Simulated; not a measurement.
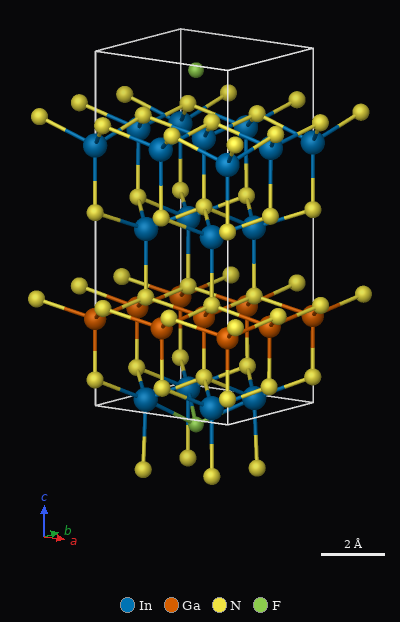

**Figure 1.** The structure as given in the input (ball-and-stick view of the cell of the calculation, seen slightly off an axis; bonded neighbours outside the cell are drawn too). An atom can appear more than once, as a periodic image.

**In12Ga4N16F (charge −1): single-point calculation (part 1 of 2)**

- system: In12Ga4N16F (defect cell, 33 atoms in the cell, total charge −1)
- method: DFT PBE, scalar-relativistic, plane waves, PAW, spin-polarised

The structure derives from a Materials Project entry. Figures and captions count atoms from 1; the log counts them from 0 in places.

Input file
```yaml
crystal:
  lattice:
    - [6.98576, 0.0, 0.0]
    - [-3.49288, 6.049846, 0.0]
    - [0.0, 0.0, 11.354861]
  atoms:
    - { symbol: In, position: [-0.0026232791, -0.0003014241, 0.733611224] }
    - { symbol: In, position: [0.0013158942, 0.5018194573, 0.7498446417], spin: 0.2 }
    - { symbol: In, position: [0.4955209711, -0.0041682889, 0.7495209926] }
    - { symbol: In, position: [0.4954702949, 0.5016728187, 0.7494878232] }
    - { symbol: In, position: [0.1644751008, 0.3343579015, 0.0050599454] }
    - { symbol: In, position: [0.1645202394, 0.832381693, 0.0051481953] }
    - { symbol: In, position: [0.6636212167, 0.3328873345, 0.0081241076] }
    - { symbol: In, position: [0.6625126016, 0.8323591688, 0.0049178154] }
    - { symbol: In, position: [0.1657733088, 0.3363505997, 0.4860882377] }
    - { symbol: In, position: [0.165816017, 0.8314843384, 0.486043074] }
    - { symbol: In, position: [0.6642120534, 0.3331098299, 0.4905966643] }
    - { symbol: In, position: [0.6611168353, 0.8316181344, 0.4857788673] }
    - { symbol: Ga, position: [-0.0026182285, -0.000199176, 0.2443258808] }
    - { symbol: Ga, position: [-0.0052360108, 0.4984169443, 0.2452111087] }
    - { symbol: Ga, position: [0.498479098, 0.0021746768, 0.2451215118] }
    - { symbol: Ga, position: [0.4984375593, 0.4984217849, 0.2452335266] }
    - { symbol: "N", position: [-0.0028477088, -0.0001956772, 0.0724623141] }
    - { symbol: "N", position: [-0.0085214039, 0.4967631881, 0.0758239271] }
    - { symbol: "N", position: [0.4998685063, 0.0051554621, 0.0758634315] }
    - { symbol: "N", position: [0.4997539575, 0.4968667041, 0.0757578341] }
    - { symbol: "N", position: [-0.0023214187, -0.0001708135, 0.5445109938] }
    - { symbol: "N", position: [-0.0015627973, 0.5002385922, 0.5571566189] }
    - { symbol: "N", position: [0.4971363298, -0.0011260928, 0.5566400967] }
    - { symbol: "N", position: [0.4971620428, 0.500326872, 0.5566076336] }
    - { symbol: "N", position: [0.1645126041, 0.3339177015, 0.293867123] }
    - { symbol: "N", position: [0.164233538, 0.8325394729, 0.2936649816] }
    - { symbol: "N", position: [0.6634847024, 0.3331333899, 0.2984866487] }
    - { symbol: "N", position: [0.6630876702, 0.832373484, 0.2932355923] }
    - { symbol: "N", position: [0.1562300131, 0.3173137455, 0.8079653512], spin: 0.2 }
    - { symbol: "N", position: [0.1564192589, 0.8413225675, 0.8081089435], spin: 0.2 }
    - { symbol: "N", position: [0.6639737286, 0.3330064788, 0.8154008371] }
    - { symbol: "N", position: [0.6797792834, 0.8408064378, 0.8079213573] }
    - { symbol: F, position: [0.3304012392, 0.666201185, 0.9226453776], spin: 0.2 }
magnetization:
  spin_polarized: true
total_charge: -1
basis:
  ecutwfc: 420
  fft_grid_basis: typed
kpoints:
  mp_grid: { grid: [3, 3, 1] }
hamiltonian:
  xc: pbe
  pseudopotentials: { kind: paw }
scf:
  occupations: { method: gaussian, width: 0.05 }
output:
  forces: true
  stress: false
  eigenvalues: true
  bader: true
  write_density: true
  volumetric_format: npy
  populations: true
```

Launch command:
```bash
dft run input.yaml --threads 4 --pin off --max-ram 10240MiB --backend cpu --events-out ev --progress --plain --runs-dir out
```

Output
```
Engine: dft, x86_64-unknown-linux-gnu
Pseudopotentials: kind: paw
Pseudopotential: In, paw, valence charge 13, recommended cutoff 420 eV (normal), In.paw
Pseudopotential: Ga, paw, valence charge 13, recommended cutoff 420 eV (normal), Ga.paw
Pseudopotential: N, paw, valence charge 5, recommended cutoff 420 eV (normal), N.paw
Pseudopotential: F, paw, valence charge 7, recommended cutoff 420 eV (normal), F.paw
Functional definition: PBE
  parameter kappa = 0.804
  parameter beta = 0.06672455060314922
  exchange = pbe_x(kappa = kappa, mu = beta*pi^2/3)
  correlation = pbe_c(beta = beta)
Crystal: 33 atoms, lattice volume = 479.888 Å³
Basis set: ecut = 420 eV, 9415 PW (Γ), exchange–correlation on 96×96×160 points (8 copies of the dense FFT grid, shifted against one another)
Bands: 182, of which v1, the nominal top of the filled ones, is band 148 counted from 1 (147 counted from 0)
Symmetry: 1 space group operations
Space group: P1 (ITA 1), of the structure as read, at distance tolerance 7.8e-5 Å
Magnetic group: BNS 1.1 (UNI 1), of the structure as read, at distance tolerance 7.8e-5 Å
k-points: 5 of 9 (time reversal used)
Non-local potential: In, projectors of the file, l = 0: 2, l = 1: 2, l = 2: 2, l = 3: 2
Non-local potential: Ga, projectors of the file, l = 0: 2, l = 1: 2, l = 2: 3, l = 3: 1
Non-local potential: N, projectors of the file, l = 0: 2, l = 1: 2, l = 2: 1
Non-local potential: F, projectors of the file, l = 0: 2, l = 1: 2, l = 2: 1
PAW form: soft (Blöchl's): semilocal exchange-correlation on the pseudo side does not see the compensation charge
PAW one-centre angular grid: In, 590 points (default); XC on 64 Gauss nodes
PAW one-centre angular grid: Ga, 590 points (default); XC on 64 Gauss nodes
PAW one-centre angular grid: N, 110 points (default); XC on 64 Gauss nodes
PAW one-centre angular grid: F, 110 points (default); XC on 64 Gauss nodes
Initial density: superposition of atomic densities (chi_scale 0.1, normalization cell, long waves 10 % of neutral atoms scaled as one to the charged cell's electrons (reshape's long-wave potential 1.10 eV rms, cloud 2.13 Å wide))
Starting moments: Σ|m| = 0.8 μB on 4 of 33 sites
Initial wavefunctions: pseudopotential atomic-orbital guess
Functional: x = pbe(κ = 0.804, μ = 0.2195149727645171), c = pbe(β = 0.06672455060314922)
SCF iter   1: F=—  HF=-89283.790991 eV  |F-HF|=—  |Δ(HF+E_count)|=         —  Δρ=1.14e-1 (↑1.14e-1 ↓1.09e-1)  dr2=4.74e2  dr2_m=1.00e-1  M=0.030 μB ∫|m|=0.156 μB  β_m=0.30  ethr=3.10e-3  ⟨swp⟩=6.0  Hψ=6592  notcnv=0  defer=2
preconditioner: auto → Resta (q_TF=auto, 2.517 Å⁻¹)  ε∞=4.7  [insulator: Δε(μ)=0.096 eV  Ē_g=15.164 eV  σ=0.050 eV  W_gap=0.80  n_scr=134 (ndim 8)  ℏωp=29.2 eV  f_vac=0.000  D(μ)=4.82/eV (n_scr^D=22)  ε∞_Penn≈4.7]
spin=Collinear: Resta preconditioning applied to the charge; magnetization (m = ρ↑ − ρ↓) channel mixes plain (no charge-response kernel on spin).
SCF iter   2: F=—  HF=-89253.139324 eV  |F-HF|=—  |Δ(HF+E_count)|=    3.07e1  Δρ=4.62e-2 (↑4.23e-2 ↓4.62e-2)  dr2=2.60e1  dr2_m=5.06e-2  M=0.001 μB ∫|m|=0.131 μB  β_m=0.30  ethr=3.10e-3  ⟨swp⟩=4.2  Hψ=5083  notcnv=0  defer=274
SCF iter   3: F=—  HF=-89248.206635 eV  |F-HF|=—  |Δ(HF+E_count)|=    4.93e0  Δρ=2.65e-2 (↑2.40e-2 ↓2.65e-2)  dr2=9.22e0  dr2_m=2.60e-2  M=0.007 μB ∫|m|=0.103 μB  β_m=0.30  ethr=3.10e-3  ⟨swp⟩=3.0  Hψ=3668  notcnv=0  defer=272
SCF iter   4: F=—  HF=-89246.464211 eV  |F-HF|=—  |Δ(HF+E_count)|=    1.74e0  Δρ=1.19e-2 (↑1.19e-2 ↓1.05e-2)  dr2=1.31e0  dr2_m=1.14e-2  M=0.082 μB ∫|m|=0.132 μB  β_m=0.30  ethr=3.10e-3  ⟨swp⟩=3.0  Hψ=3802  notcnv=0  defer=272
SCF iter   5: F=—  HF=-89246.264979 eV  |F-HF|=—  |Δ(HF+E_count)|=   1.99e-1  Δρ=5.56e-3 (↑4.02e-3 ↓5.56e-3)  dr2=3.57e-1  dr2_m=7.22e-3  M=0.051 μB ∫|m|=0.098 μB  β_m=0.30  ethr=4.42e-4  ⟨swp⟩=2.9  Hψ=3665  notcnv=0  defer=272
SCF iter   6: F=—  HF=-89246.210935 eV  |F-HF|=—  |Δ(HF+E_count)|=   5.40e-2  Δρ=1.84e-3 (↑1.84e-3 ↓1.51e-3)  dr2=2.75e-2  dr2_m=3.84e-3  M=0.054 μB ∫|m|=0.093 μB  β_m=0.30  ethr=1.21e-4  ⟨swp⟩=2.0  Hψ=3544  notcnv=0  defer=272
Mixer restart at iter 6: flushing history
spin-set hold released at iteration 6 (site moments contracting): the magnetisation degrees of freedom join the quasi-Newton model from the next iteration; the mixer history was flushed
SCF iter   7: F=—  HF=-89246.217307 eV  |F-HF|=—  |Δ(HF+E_count)|=   6.37e-3  Δρ=1.30e-3 (↑1.30e-3 ↓1.16e-3)  dr2=1.59e-2  dr2_m=2.25e-3  M=0.047 μB ∫|m|=0.081 μB  β_m=0.65  ethr=9.30e-6  ⟨swp⟩=1.5  Hψ=1872  notcnv=0  defer=272
SCF iter   8: F=—  HF=-89246.230359 eV  |F-HF|=—  |Δ(HF+E_count)|=   1.31e-2  Δρ=3.37e-4 (↑3.37e-4 ↓3.29e-4)  dr2=1.90e-3  dr2_m=1.10e-4  M=0.023 μB ∫|m|=0.039 μB  β_m=0.69  ethr=5.36e-6  ⟨swp⟩=2.0  Hψ=2062  notcnv=0  defer=272
SCF iter   9: F=—  HF=-89246.231650 eV  |F-HF|=—  |Δ(HF+E_count)|=   1.29e-3  Δρ=1.72e-4 (↑1.72e-4 ↓1.17e-4)  dr2=4.29e-4  dr2_m=2.20e-5  M=0.013 μB ∫|m|=0.023 μB  β_m=0.74  ethr=6.43e-7  ⟨swp⟩=2.0  Hψ=3030  notcnv=0  defer=272
SCF iter  10: F=—  HF=-89246.231872 eV  |F-HF|=—  |Δ(HF+E_count)|=   2.22e-4  Δρ=8.88e-5 (↑6.19e-5 ↓8.88e-5)  dr2=1.23e-4  dr2_m=6.49e-6  M=0.007 μB ∫|m|=0.013 μB  β_m=0.71  ethr=1.45e-7  ⟨swp⟩=2.0  Hψ=2556  notcnv=0  defer=272
SCF iter  11: F=—  HF=-89246.231896 eV  |F-HF|=—  |Δ(HF+E_count)|=   2.44e-5  Δρ=3.36e-5 (↑3.32e-5 ↓3.36e-5)  dr2=1.37e-5  dr2_m=2.21e-6  M=0.004 μB ∫|m|=0.008 μB  β_m=0.72  ethr=4.16e-8  ⟨swp⟩=2.0  Hψ=3030  notcnv=0  defer=272
SCF iter  12: F=—  HF=-89246.232458 eV  |F-HF|=—  |Δ(HF+E_count)|=   5.62e-4  Δρ=1.87e-5 (↑1.87e-5 ↓1.52e-5)  dr2=2.46e-6  dr2_m=8.13e-7  M=0.003 μB ∫|m|=0.005 μB  β_m=0.78  ethr=4.64e-9  ⟨swp⟩=2.0  Hψ=3142  notcnv=0  defer=272
SCF iter  13: F=—  HF=-89246.232459 eV  |F-HF|=—  |Δ(HF+E_count)|=   1.11e-6  Δρ=9.75e-6 (↑8.81e-6 ↓9.75e-6)  dr2=5.08e-7  dr2_m=2.60e-7  M=0.002 μB ∫|m|=0.003 μB  β_m=0.87  ethr=8.30e-10  ⟨swp⟩=2.0  Hψ=3088  notcnv=0  defer=272
SCF iter  14: F=—  HF=-89246.232459 eV  |F-HF|=—  |Δ(HF+E_count)|=   2.91e-7  Δρ=5.06e-6 (↑3.11e-6 ↓5.06e-6)  dr2=1.17e-7  dr2_m=4.98e-8  M=0.001 μB ∫|m|=0.001 μB  β_m=0.87  ethr=1.72e-10  ⟨swp⟩=2.0  Hψ=3030  notcnv=0  defer=272
SCF iter  15: F=—  HF=-89246.232459 eV  |F-HF|=—  |Δ(HF+E_count)|=   5.09e-8  Δρ=2.68e-6 (↑2.68e-6 ↓1.98e-6)  dr2=7.92e-8  dr2_m=8.96e-9  M=0.000 μB ∫|m|=0.001 μB  β_m=0.80  ethr=3.38e-11  ⟨swp⟩=12.3  Hψ=8928  notcnv=0
SCF iter  16: F=—  HF=-89246.232459 eV  |F-HF|=—  |Δ(HF+E_count)|=   1.59e-9  Δρ=8.98e-7 (↑8.98e-7 ↓8.38e-7)  dr2=4.56e-9  dr2_m=2.30e-9  M=0.000 μB ∫|m|=0.000 μB  β_m=0.90  ethr=2.68e-11  ⟨swp⟩=3.0  Hψ=4472  notcnv=0
SCF iter  17: F=—  HF=-89246.232459 eV  |F-HF|=—  |Δ(HF+E_count)|=   6.01e-9  Δρ=6.27e-7 (↑5.14e-7 ↓6.27e-7)  dr2=5.63e-9  dr2_m=3.06e-10  M=0.000 μB ∫|m|=0.000 μB  β_m=0.75  ethr=1.54e-12  ⟨swp⟩=3.0  Hψ=3737  notcnv=0
SCF iter  18: F=-89246.232459 eV  HF=-89246.232459 eV  |F-HF|=2.91e-11  |Δ(HF+E_count)|=  5.24e-10  Δρ=2.00e-7 (↑1.34e-7 ↓2.00e-7)  dr2=3.71e-10  dr2_m=5.37e-11  M=0.000 μB ∫|m|=0.000 μB  ethr=1.54e-12  ⟨swp⟩=2.2  Hψ=3337  notcnv=0
SCF 1 converged in 18 iterations: F = -89246.232459 eV  dr2 = 3.71e-10
  greatest PAW one-centre occupation: 0.995 electrons in one spin orbital (limit 2), on the Ga atom at site 14 (counted from 0), in its partial waves of l = 2
```

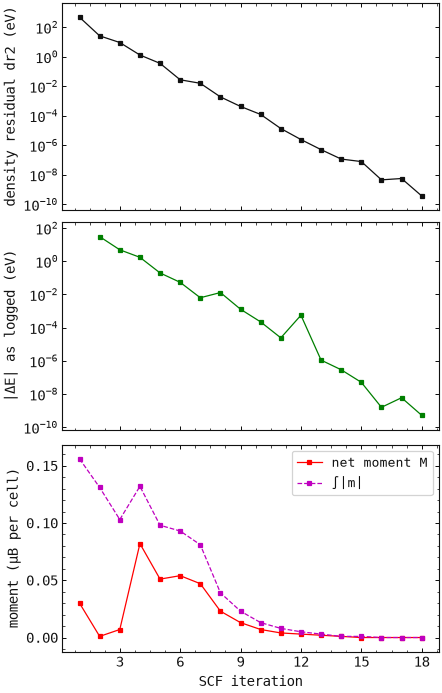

**Figure 2.** Convergence of the self-consistent field: density residual dr2, size of the energy change and magnetic moment against the SCF iteration. The residual falls almost steadily, with no more than small rises. The net moment stays at 0.0 μB per cell, and ∫|m| falls to zero.

```
WARN: the starting moments were not kept: the SCF closed with an absolute magnetisation of 3.4e-5 μB, where they sum to 0.8 μB in size (4 sites). That is at most 0.1 of that sum. Measured as dr2_m measures the in/out step, that magnetisation stands 9.5e-11 eV from none, at or under the dr2_threshold of 1.0e-7 eV: it is no larger than a step whose dr2_m would equal this threshold. The system may hold no moment; this SCF shows only that its start led to no more than that. To try another start: raise the starting moments (crystal.atoms[].spin, magnetization.per_species, magnetization.initial_magnetization, or on a non-collinear deck that types none of these the spinor_matrix: blocks that start its atoms; where the total moment is fixed, keep their sum and leave initial_magnetization as it is; typed ones take the place of any that the run laid by itself, positive ones on a crystal's lanthanoids without a Hubbard term where scf.initial_density.shell_occupations: [] is typed) or, if the notice of its spin-set hold's release reads "site moments contracting" or "site moments show no strong build", lengthen the hold (scf.mixing.spin_hold: { on: { confirm: 4 } }). Each may lead to a state that holds a moment. A second SCF, from the converged charge density, with the starting moments and any scf.initial_density.shell_occupations laid on it anew, would have followed, and was not run: the deck does not ask for one (magnetization.retry_lost_moments is false, the default). To let it run, set magnetization.retry_lost_moments: true and run the deck again, where that key's refused combinations let it; where memory then withholds it, that run's warning says so.
SCF converged after 18 iterations
Magnetization: 0.0000 μB (148.0000 up, 148.0000 down)
Absolute magnetization: 0.0000 μB (∫|ρ↑−ρ↓|, with the PAW one-centre terms)
Spin contamination: 0.0000 ħ² per cell (⟨S²⟩ above its minimum at these occupations)
Per-site moments (μB) at R_I (Å): [(1.380775135356615e-7, 0.8655868971400967), (4.238431462256683e-9, 0.8907351499798771), (3.455760708407052e-8, 0.8906863052706057), (3.500986302335524e-8, 0.8904978508918298), (-1.5325806616960173e-8, 0.89259498132159), (-1.573358167156053e-8, 0.8930021538051188), (5.3174521660709026e-8, 0.8772617067889196), (2.528601134346161e-9, 0.8930316405370167), (1.854678598990797e-8, 0.8832681035917858), (1.8415886977327527e-8, 0.8832407101428627), (1.1612198628376691e-8, 0.8896202909128781), (1.537385101486472e-8, 0.8838136176567117), (-6.883950795124314e-9, 0.8049886265372965), (-7.817096976507742e-9, 0.7934316229836695), (-6.6970395305276064e-9, 0.792819516278258), (-6.877627506948481e-9, 0.7938362527676848), (4.466147489700772e-7, 0.8049886265372965), (1.316329991489331e-6, 0.7934316229836695), (1.283873777034189e-6, 0.792819516278258), (1.294177799965481e-6, 0.7938362527676848), (5.945271781167244e-7, 0.8832407101428627), (4.220155179463217e-7, 0.8904392034673991), (4.874416446221063e-7, 0.8896202909128781), (4.887895542292945e-7, 0.8896402618550564), (9.439960573395557e-8, 0.8639325841617209), (9.41010021967223e-8, 0.8641855960650223), (1.896588300792099e-7, 0.8612817519547904), (8.476202071738641e-8, 0.8632187781218819), (4.952576440831371e-6, 0.8657647100790604), (4.944757940840033e-6, 0.8655868971400967), (2.432155815550406e-6, 0.8961079214657836), (3.2888318977704016e-6, 0.8656413203387159), (1.8988744467759937e-7, 0.9136845776546587)]
Free energy (F): -89246.232459 eV
Harris-Foulkes:  -89246.232459 eV  (|F-HF|=2.91e-11)
Internal energy: -89246.226183 eV  (E = F + TS)
E sigma→0 (E₀):  -89246.229321 eV
Entropy (-TS):   -0.006276 eV (-0.190 meV/atom)
Fermi energy:    9.345579 eV
--- Per-component energies (eV) ---
  E_band       = -137.544104
  E_kinetic    = 5678.011690
  E_local      = -24205.304024  (includes V_loc(G=0)·N_el)
  E_nonlocal   = 6956.111632
  E_hartree    = 9957.852463
  E_xc         = -3891.764095
  E_vxc        = -2739.271200  (∫ρ·V_xc dr)
  E_paw        = -60105.593600  (= ΣΔE_a)
  E_vpaw       = -5742.799756  (= ΣTr[D̂ρ^β])
  E_aug_tail   = 0.003327  (compensation charges beyond the density's cutoff)
  E_ewald      = -23635.543576
  E_smearing   = -0.006276  (= −TS)
  E_closure    = 0.000000  (closes the sum)
  E_deformation_potential = -16.704998  (in the stress; not in F)
  Σ components = -89246.232459   (vs F -89246.232459, Δ=0.00e0)
--- Forces (eV/Å), atoms counted from 1 ---
  atom   1  In    -0.00069677     0.00744926     0.13322182
  atom   2  In     0.00145333     0.00170273     0.12018396
  atom   3  In    -0.00084969     0.00361794     0.11641889
  atom   4  In    -0.00156959    -0.00841700     0.11518041
  atom   5  In     0.00190007    -0.02564881    -0.02334261
  atom   6  In    -0.02265431     0.00828584    -0.01824470
  atom   7  In     0.00053376     0.00693361    -0.00969130
  atom   8  In     0.02038100     0.00645522    -0.00094282
  atom   9  In    -0.00620938     0.00531371     0.06332748
  atom  10  In    -0.00278337    -0.01216247     0.04917311
  atom  11  In     0.00702933     0.00948021     0.07188071
  atom  12  In     0.00529802    -0.00259908     0.04596480
  atom  13  Ga    -0.00229980    -0.00551724    -0.10589506
  atom  14  Ga     0.00280273     0.00578936    -0.11999159
  atom  15  Ga    -0.00371631    -0.01346404    -0.10521382
  atom  16  Ga    -0.01205802     0.00616325    -0.14023130
  atom  17  N      0.00468733    -0.00721578     0.11314877
  atom  18  N      0.01053123     0.01232308     0.08930611
  atom  19  N      0.00561512    -0.01423894     0.07042554
  atom  20  N     -0.00076510     0.00982196     0.09964589
  atom  21  N     -0.01350599    -0.00744168    -0.11020600
  atom  22  N     -0.01385438    -0.00407456    -0.12388152
  atom  23  N      0.00388177     0.00684796    -0.08069685
  atom  24  N      0.00757742     0.00028966    -0.07691432
  atom  25  N     -0.01739815    -0.00179928    -0.01710463
  atom  26  N      0.00690215    -0.00031628     0.00528191
  atom  27  N      0.03466847    -0.00908057     0.02787709
  atom  28  N     -0.00721555     0.01966240     0.04911655
  atom  29  N     -0.00214307     0.02053173    -0.05738069
  atom  30  N      0.01954257    -0.02439417    -0.06141607
  atom  31  N      0.00118103     0.00101025    -0.07119235
  atom  32  N     -0.02722822    -0.00749581    -0.05242133
  atom  33  F      0.00096233     0.01218760     0.00461689
  max |Σ_I F_I| component: 2.96e-6 eV/Å
--- Band table (eV; the first three rows and the last of 10) ---
```

Timing: the run behind this (33 atoms in its input) took 3 min on 4 threads of Intel Xeon Platinum 8375C (Ice Lake), with a peak memory of 2.2 GiB. The host was shared, so the time is rough. The program was a development build.
